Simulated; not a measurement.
LaP5: several calculations on one system

## 1. Relaxation

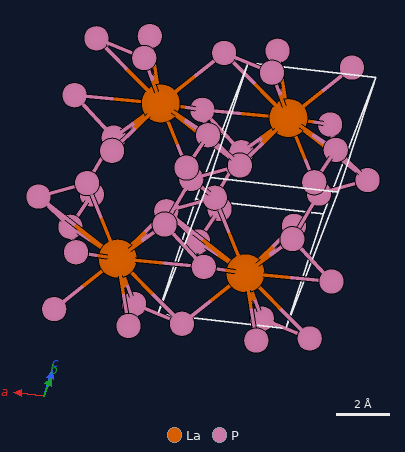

This is the input geometry for a relaxation of crystalline LaP$_{5}$ (built on the LaP5-type type). Style: ball-and-stick. Shown: the cell of the calculation, repeated 2 × 1 × 1 with one cell outlined, from a free direction.

Case: volume 21.740 Å^3/atom.

Computed with an electronic-structure code, DFT r2SCAN, scalar-relativistic, plane waves, PAW.

The input:
```yaml
crystal:
  lattice:
    - [4.9685071019, 0.0, 0.0150003259]
    - [0.0, 9.7080931489, 0.0]
    - [-1.4822287332, 0.0, 5.403964313]
  atoms:
    - { symbol: La, position: [0.4559050732, 0.25, 0.1264183161] }
    - { symbol: La, position: [0.5440949268, 0.75, 0.8735816839] }
    - { symbol: P, position: [0.2067654661, 0.25, 0.5712881997] }
    - { symbol: P, position: [0.7932345339, 0.75, 0.4287118003] }
    - { symbol: P, position: [0.7975397391, 0.0415745326, 0.8905039058] }
    - { symbol: P, position: [0.2024602609, 0.5415745326, 0.1094960942] }
    - { symbol: P, position: [0.2024602609, 0.9584254674, 0.1094960942] }
    - { symbol: P, position: [0.7975397391, 0.4584254674, 0.8905039058] }
    - { symbol: P, position: [0.8825375358, 0.0899362492, 0.5397986636] }
    - { symbol: P, position: [0.1174624642, 0.5899362492, 0.4602013364] }
    - { symbol: P, position: [0.1174624642, 0.9100637508, 0.4602013364] }
    - { symbol: P, position: [0.8825375358, 0.4100637508, 0.5397986636] }
basis:
  ecutwfc: 500
  ecutrho_ratio: 4
kpoints:
  mp_grid: { grid: [6, 4, 6] }
hamiltonian:
  xc: r2scan
scf:
  occupations: { method: gaussian, width: 0.05 }
output:
  forces: true
  stress: true
  eigenvalues: true
relax:
  f_tol: 0.01
  max_steps: 40
  cell: { stress_tol: 0.1, fix: [volume] }
```

Command:
```bash
dft run input.yaml --threads 4 --pin off --max-ram 8192MiB --backend cpu --events-out ev --progress --plain --runs-dir out
```

Where does the relaxation end?

Answer. The energy falls by 0.3 meV per atom in 5 accepted moves (7 points after the start). Largest force component: 0.03 eV/Å at the start, 0.0032 eV/Å at the end. The pressure goes from −0.05 to 0.48 GPa. The line search rejected the trial step at point 2 of the run, counted from 0. At 1 point the geometry stayed and the basis and grid were re-selected for the new cell (energy shift of less than 0.05 meV per atom at most each time). The largest moves relative to the cell, 0.043 Å, are those of La1 and La2. La2 goes along [−2 0 −1]. By element the largest moves are La 0.043 Å, P 0.026 Å. The drawn cell changes at constant volume: a 4.969 → 4.989 Å (+0.4 %), b 9.708 → 9.691 Å (−0.2 %), c 5.604 → 5.577 Å (−0.5 %), β 105.2° → 104.6°. Near-neighbour distances that change, for instance: La1–P5 3.779 → 3.846 Å, La1–P12 3.115 → 3.098 Å, La1–P3 3.907 → 3.891 Å, La1–P3 (another image) 3.032 → 3.046 Å. Among the angles between lasting bonds that change: La1–P7–P5 89.3° → 91.8°, La2–P4–La2 133.8° → 131.5°. The space group stays P2_1/m (No. 11). Cost: 4.5 min on 4 threads of Arm Neoverse V2, with other jobs on the host, peak memory 1.7 GiB.

## 2. Relaxation

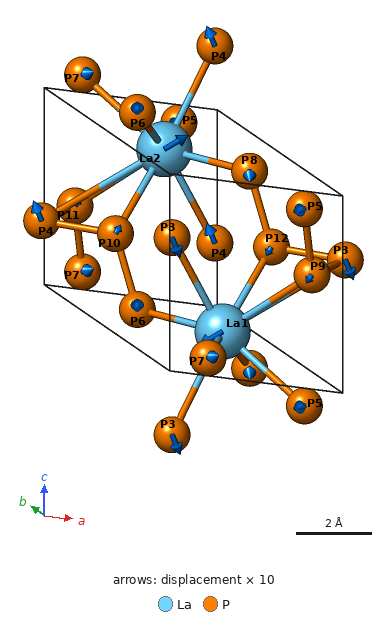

A relaxation of solid LaP5 (built on the LaP5-type type). The starting structure is drawn; blue arrows show the displacements (the part carried along by the change of the cell is left out), magnified 10 times.

The picture is a ball-and-stick view of the cell of the calculation, seen slightly off an axis.

Case: volume 22.015 Å^3/atom.

These are results of DFT r2SCAN, scalar-relativistic, plane waves, PAW, not measurements. (plane-wave cutoff 500 eV; k-point mesh 6 × 4 × 6; occupations gaussian; smearing width 0.05 eV; no spin polarisation; cell relaxed at fixed volume; force threshold 0.04 eV/Å; at most 40 steps)

Question: What happened in the run?

Answer: The energy falls by 3.8 meV per atom in 4 accepted moves (5 points after the start). The largest force component goes from 0.29 to 0.0084 eV/Å. Pressure: 1.83 GPa at the start and 0.19 GPa at the end. At 1 point the geometry stayed and the basis and grid were re-selected for the new cell (energy shift of less than 0.05 meV per atom at most each time). The largest moves relative to the cell, 0.077 Å, are those of La1 and La2. La1 goes along [−3 0 −2]. Largest moves by element: La 0.077 Å, P 0.065 Å. The drawn cell changes at constant volume: a 5.114 → 5.041 Å (−1.4 %), b 9.604 → 9.700 Å (+1.0 %), c 5.506 → 5.564 Å (+1.1 %), β 102.4° → 103.8°. Among the contacts that change: La1–P3 3.108 → 3.077 Å, La1–P3 (another image) 3.122 → 3.095 Å, P5–P9 2.136 → 2.159 Å, P10–P12 2.193 → 2.210 Å. Bond angles that change, for instance: La1–P7–P5 100.0° → 94.8°, La2–P4–La2 124.2° → 128.7°, La2–P4–P10 106.5° → 103.2°. The space group stays P2_1/m (No. 11).

## 3. A change

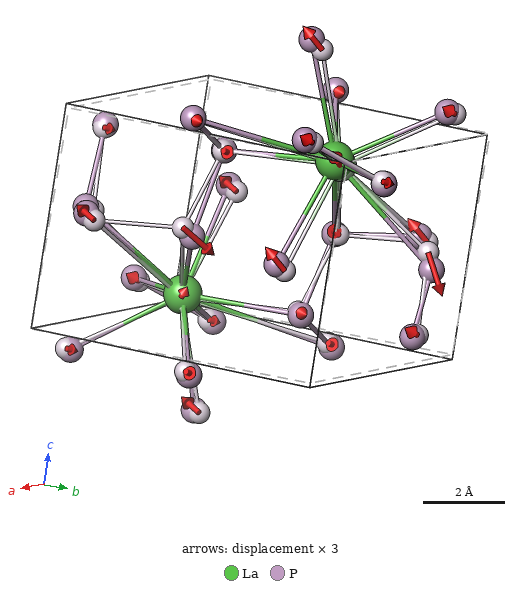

Crystalline LaP$_{5}$ (built on the LaP5-type type), drawn pale, and a changed version of it, drawn solid. The red arrows show how the atoms are displaced (without the part that the change of the cell carries along), magnified 3 times. Besides, the cell is strained by +2.5 % along [1 −1 3], +0.3 % roughly along [3 1 0], −0.7 % along [1 −2 −2] (volume +2.1 %). The picture is a ball-and-stick view of the cell of the calculation, seen from a free direction.

Method: DFT r2SCAN, scalar-relativistic, plane waves, PAW. (plane-wave cutoff 500 eV; k-point mesh 6 × 4 × 6; occupations gaussian; smearing width 0.05 eV; no spin polarisation)

How are the atoms displaced, and what does the calculation give?

Answer. Atoms are displaced by up to 0.40 Å (root mean square over those that move 0.25 Å) relative to the cell. No relaxation follows. Energy change: +421 meV per atom. Pressure: 0.2 GPa before, 4.1 GPa after. The principal stresses (compression positive) are 12.1 GPa along [3 2 0], 3.2 GPa roughly along [1 −1 −3], −3.1 GPa along [3 −1 2]. The largest force is 9 eV/Å, on a P atom. The forces point partly back along the displacements (cosine −0.67). Near-neighbour distances before and after: La–P 3.098 → 2.743 to 3.667 Å, P–P 2.211 → 1.831 to 2.684 Å, La–P 4.180 → 3.784 Å, P–P 2.159 → 1.863 to 2.284 Å. The space group (tolerance 0.01 Å) goes from P2_1/m (No. 11) to P1 (No. 1).
